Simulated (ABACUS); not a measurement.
# SiC: band-structure run (part 1 of 2)

System: SiC (F-43m, 2 atoms in the cell).
Method: Kohn-Sham DFT of a periodic cell, SCAN, SG15 ONCV 1.2 PBE, no spin polarisation (ABACUS 3.10.1).

The structure derives from an entry of the Crystallography Open Database.

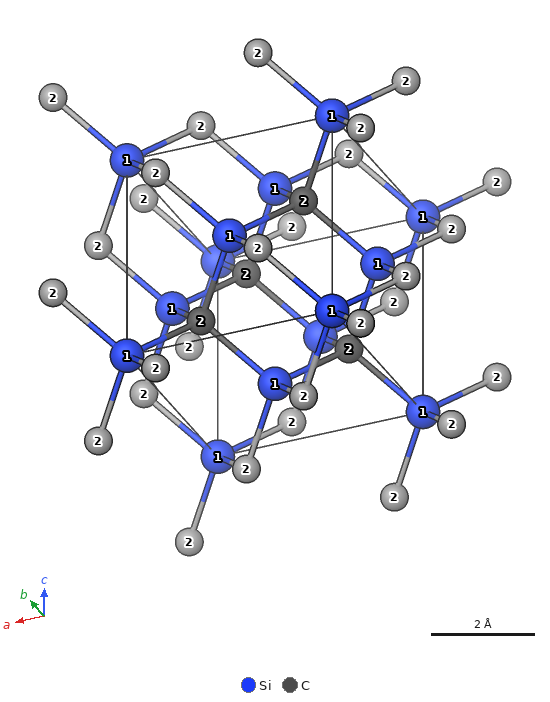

**Figure 1.** The structure as given in the input (ball-and-stick view of the cell 4 times as large as that of the calculation, set on its symmetry axes, seen at an oblique angle; neighbours outside the cell are drawn fainter; atoms are numbered from 1 in the order of the input).

**Results in brief**

- outcome: converged
- space group (tolerance 0.01 Å): F-43m (216)
- electrons treated: 8
- free energy: −262.7320 eV
- Fermi energy of the self-consistent step: 10.211 eV
- gap on the k-point mesh: 1.69 eV
- pressure: 1.25 GPa
- largest force (length of the vector): under 0.001 eV/Å
- hardware: 4 threads of Intel Xeon @ 2.90GHz (Ice Lake), 16 GiB of memory available, shared host

**Input file**
```python
"""ABACUS run from a structure file: ASE reads it, the script writes STRU, KPT and INPUT."""
import re
import subprocess
from ase.io import read
from ase.units import Bohr

atoms = read("POSCAR")
atoms = atoms[(-atoms.numbers).argsort(kind="stable")]  # ABACUS lists atoms element by element
pseudo = {'Si': 'Si_ONCV_PBE-1.2.upf', 'C': 'C_ONCV_PBE-1.2.upf'}
orbital = {}
magmoms = None
kmesh = [6, 6, 6]
params = {
    'suffix': 'SiC',
    'calculation': 'scf',
    'basis_type': 'pw',
    'pseudo_dir': './',
    'symmetry': 1,
    'dft_functional': 'scan',
    'ecutwfc': 95,
    'pseudo_rcut': 10,
    'nspin': 1,
    'nbands': 14,
    'ks_solver': 'dav',
    'smearing_method': 'fd',
    'smearing_sigma': 0.00367493,
    'scf_thr': 1e-08,
    'scf_nmax': 100,
    'mixing_type': 'broyden',
    'mixing_beta': 0.7,
    'cal_force': 1,
    'cal_stress': 1,
    'mixing_tau': 1,
    'out_chg': 1,
    'out_pot': 2,
    'out_elf': 1,
}

symbols = atoms.get_chemical_symbols()
elements = list(dict.fromkeys(symbols))
lines = ["ATOMIC_SPECIES"] + [f"{e} {atoms.get_masses()[symbols.index(e)]:.4f} {pseudo[e]}" for e in elements]
if orbital:
    lines += ["", "NUMERICAL_ORBITAL"] + [orbital[e] for e in elements]
lines += ["", "LATTICE_CONSTANT", f"{1 / Bohr:.10f}", "", "LATTICE_VECTORS"]
lines += [" ".join(f"{x:.10f}" for x in v) for v in atoms.cell]
lines += ["", "ATOMIC_POSITIONS", "Direct"]
for e in elements:
    lines += ["", e, "0.0", str(symbols.count(e))]
    for i, p in enumerate(atoms.get_scaled_positions(wrap=False)):
        if symbols[i] == e:
            mag = "" if magmoms is None else " mag " + " ".join(str(x) for x in (magmoms[i] if isinstance(magmoms[i], list) else [magmoms[i]]))
            lines.append(" ".join(f"{x:.10f}" for x in p) + " 1 1 1" + mag)
open("STRU", "w").write("\n".join(lines) + "\n")
open("KPT", "w").write("K_POINTS\n0\nGamma\n%d %d %d 0 0 0\n" % tuple(kmesh))
open("INPUT", "w").write("INPUT_PARAMETERS\n" + "".join(f"{k:<20s}{v}\n" for k, v in params.items()))

done = subprocess.run(['mpirun', '-np', '4', 'abacus'])
if done.returncode:
    raise SystemExit(done.returncode)
log = open("OUT.SiC/running_scf.log").read()
print("final energy (eV):", re.findall(r"FINAL_ETOT_IS (\S+)", log))
```

**File POSCAR**
```
SiC
1.0
    0.0000000000      2.1790000000      2.1790000000
    2.1790000000      0.0000000000      2.1790000000
    2.1790000000      2.1790000000      0.0000000000
Si C
1 1
Direct
    0.0000000000      0.0000000000      0.0000000000
    0.7500000000      0.7500000000      0.7500000000
```

**File INPUT**
```
INPUT_PARAMETERS
suffix              SiC
calculation         scf
basis_type          pw
pseudo_dir          ./
symmetry            1
dft_functional      scan
ecutwfc             95
pseudo_rcut         10
nspin               1
nbands              14
ks_solver           dav
smearing_method     fd
smearing_sigma      0.00367493
scf_thr             1e-08
scf_nmax            100
mixing_type         broyden
mixing_beta         0.7
cal_force           1
cal_stress          1
mixing_tau          1
out_chg             1
out_pot             2
out_elf             1
```

**File STRU**
```
ATOMIC_SPECIES
Si 28.0850 Si_ONCV_PBE-1.2.upf
C 12.0110 C_ONCV_PBE-1.2.upf

LATTICE_CONSTANT
1.8897261258

LATTICE_VECTORS
0.0000000000 2.1790000000 2.1790000000
2.1790000000 0.0000000000 2.1790000000
2.1790000000 2.1790000000 0.0000000000

ATOMIC_POSITIONS
Direct

Si
0.0
1
0.0000000000 0.0000000000 -0.0000000000 1 1 1

C
0.0
1
0.7500000000 0.7500000000 0.7500000000 1 1 1
```

**File KPT**
```
K_POINTS
0
Gamma
6 6 6 0 0 0
```

Run as:
```bash
OMP_NUM_THREADS=1 python run_abacus.py > log
```

**What the program printed**
```
ABACUS v3.10.1

               Atomic-orbital Based Ab-initio Computation at UStc

 ------------------------------------------------------------------------------------

 READING GENERAL INFORMATION
                           global_out_dir = OUT.SiC/
                           global_in_card = INPUT
                               pseudo_dir = ./
                              orbital_dir =
                                    DSIZE = 4
                                    GSIZE = 1

 READING UNITCELL INFORMATION
                                    ntype = 2
                  lattice constant (Bohr) = 1.88973
              lattice constant (Angstrom) = 1

 READING ATOM TYPE 1
                               atom label = Si
                      L=0, number of zeta = 1
                      L=1, number of zeta = 1
                      L=2, number of zeta = 1
             number of atom for this type = 1

 READING ATOM TYPE 2
                               atom label = C
                      L=0, number of zeta = 1
                      L=1, number of zeta = 1
                      L=2, number of zeta = 1
             number of atom for this type = 1

                        TOTAL ATOM NUMBER = 2
DIRECT COORDINATES
    atom                   x                   y                   z     mag                  vx                  vy                  vz
taud_Si1            0.0000000000        0.0000000000        0.0000000000  0.0000        0.0000000000        0.0000000000        0.0000000000
taud_C1            0.7500000000        0.7500000000        0.7500000000  0.0000        0.0000000000        0.0000000000        0.0000000000

                          Volume (Bohr^3) = 139.636
                             Volume (A^3) = 20.6919

 Lattice vectors: (Cartesian coordinate: in unit of a_0)
                   +0              +2.179              +2.179
               +2.179                  +0              +2.179
               +2.179              +2.179                  +0
 Reciprocal vectors: (Cartesian coordinate: in unit of 2 pi/a_0)
            -0.229463           +0.229463           +0.229463
            +0.229463           -0.229463           +0.229463
            +0.229463           +0.229463           -0.229463
 The esolver type has been set to : ksdft_pw

                PAO radial cut off (Bohr) = 10

 Read in pseudopotential file is Si_ONCV_PBE-1.2.upf
                     pseudopotential type = NC
          exchange-correlation functional = PBE
                 nonlocal core correction = 0
                        valence electrons = 4
                                     lmax = 1
                           number of zeta = 0
                     number of projectors = 4
                           L of projector = 0
                           L of projector = 0
                           L of projector = 1
                           L of projector = 1
 XC functional updated to : scan
          exchange-correlation functional = SCAN
                PAO radial cut off (Bohr) = 10

 Read in pseudopotential file is C_ONCV_PBE-1.2.upf
                     pseudopotential type = NC
          exchange-correlation functional = PBE
                 nonlocal core correction = 0
                        valence electrons = 4
                                     lmax = 1
                           number of zeta = 0
                     number of projectors = 4
                           L of projector = 0
                           L of projector = 0
                           L of projector = 1
                           L of projector = 1
 XC functional updated to : scan
          exchange-correlation functional = SCAN
     initial pseudo atomic orbital number = 0

 SETUP THE ELECTRONS NUMBER
            electron number of element Si = 4
      total electron number of element Si = 4
             electron number of element C = 4
       total electron number of element C = 4
            AUTOSET number of electrons:  = 8
                           occupied bands = 4
                                   NBANDS = 14
                                   NLOCAL = 18

 SETUP THE PLANE WAVE BASIS
 energy cutoff for charge/potential (unit:Ry) = 380
            fft grid for charge/potential = [ 40, 40, 40 ]
                        fft grid division = [ 1, 1, 1 ]
        big fft grid for charge/potential = [ 40, 40, 40 ]
                                     nbxx = 16000
                                     nrxx = 16000

 SETUP PLANE WAVES FOR CHARGE/POTENTIAL
                    number of plane waves = 17477
                         number of sticks = 889

 PARALLEL PW FOR CHARGE/POTENTIAL
     PROC   COLUMNS(POT)             PW
        1            222           4369
        2            222           4369
        3            222           4369
        4            223           4370
 --------------- sum -------------------
        4            889          17477
                            number of |g| = 219
                                  max |g| = 34.3299
                                  min |g| = 0.15796

----------- Double Check Mixing Parameters Begin ------------
mixing_type: broyden
mixing_beta: 0.7
mixing_gg0: 1
mixing_gg0_min: 0.1
mixing_ndim: 8
----------- Double Check Mixing Parameters End ------------

 LATTICE VECTORS: (CARTESIAN COORDINATE: IN UNIT OF A0)
                   +0              +2.179              +2.179
               +2.179                  +0              +2.179
               +2.179              +2.179                  +0
                       right hand lattice = 1
                                   NORM_A = 3.08157
                                   NORM_B = 3.08157
                                   NORM_C = 3.08157
                           ALPHA (DEGREE) = 60
                           BETA  (DEGREE) = 60
                           GAMMA (DEGREE) = 60

 The lattice vectors have been changed (STRU_SIMPLE.cif)

(for optimal symmetric configuration:)
                             BRAVAIS TYPE = 3
                     BRAVAIS LATTICE NAME = 03. Cubic F (face-centered)
                                    ibrav = 3
                                    IBRAV = 3
                                  BRAVAIS = FACE CENTERED CUBIC
                       LATTICE CONSTANT A = 4.358
Original cell was already a primitive cell.
                        ROTATION MATRICES = 48
              PURE POINT GROUP OPERATIONS = 24
                   SPACE GROUP OPERATIONS = 24
                                       C2 = 3
                                       C3 = 8
                                       C4 = 0
                                       C6 = 0
                                       S1 = 6
                                       S3 = 0
                                       S4 = 6
                                       S6 = 0
                              POINT GROUP = T_d
                                       C2 = 3
                                       C3 = 8
                                       C4 = 0
                                       C6 = 0
                                       S1 = 6
                                       S3 = 0
                                       S4 = 6
                                       S6 = 0
               POINT GROUP IN SPACE GROUP = T_d

 SETUP K-POINTS
                                    nspin = 1
                   Input type of k points = Monkhorst-Pack(Gamma)
                                   nkstot = 216
                       right hand lattice = 1
(for reciprocal lattice: )
                             BRAVAIS TYPE = 2
                     BRAVAIS LATTICE NAME = 02. Cubic I (body-centered)
                                    ibrav = 2
                       right hand lattice = 1
(for k-lattice: )
                             BRAVAIS TYPE = 2
                     BRAVAIS LATTICE NAME = 02. Cubic I (body-centered)
                                    ibrav = 2
                       right hand lattice = 1
                        ROTATION MATRICES = 48
                               nkstot_ibz = 16
K-POINTS REDUCTION ACCORDING TO SYMMETRY
     IBZ    DIRECT_X    DIRECT_Y    DIRECT_Z  WEIGHT  ibz2bz
       1  0.00000000  0.00000000  0.00000000  0.0046       0
       2  0.16666667  0.16666667  0.16666667  0.0370       1
       3  0.33333333  0.33333333  0.33333333  0.0370       2
       4  0.50000000  0.50000000  0.50000000  0.0185       3
       5  0.16666667  0.16666667  0.00000000  0.0278       7
       6  0.33333333  0.33333333  0.16666667  0.1111       8
       7  0.50000000  0.50000000  0.33333333  0.1111       9
       8  0.50000000  0.33333333  0.33333333  0.1111      10
       9  0.33333333  0.16666667  0.16666667  0.0556      11
      10  0.33333333  0.33333333  0.00000000  0.0278      14
      11  0.50000000  0.50000000  0.16666667  0.1111      15
      12 -0.33333333  0.33333333  0.33333333  0.0556      16
      13  0.50000000  0.50000000  0.00000000  0.0139      21
      14  0.50000000  0.33333333  0.16666667  0.1111      51
      15  0.50000000  0.33333333 -0.33333333  0.1111      52
      16  0.50000000  0.33333333 -0.16666667  0.0556      58

                               nkstot now = 16
[... K-POINTS DIRECT COORDINATES: 16 rows ...]

           k-point number in this process = 16
       minimum distributed K point number = 16
[... stars of the k points ...]

[... K-POINTS CARTESIAN COORDINATES: 16 rows ...]

[... K-POINTS DIRECT COORDINATES: 16 rows ...]

 SETUP PLANE WAVES FOR WAVE FUNCTIONS
     energy cutoff for wavefunc (unit:Ry) = 95
              fft grid for wave functions = [ 40, 40, 40 ]
                    number of plane waves = 2891
                         number of sticks = 265

 PARALLEL PW FOR WAVE FUNCTIONS
     PROC   COLUMNS(POT)             PW
        1             66            722
        2             66            722
        3             66            724
        4             67            723
 --------------- sum -------------------
        4            265           2891
```
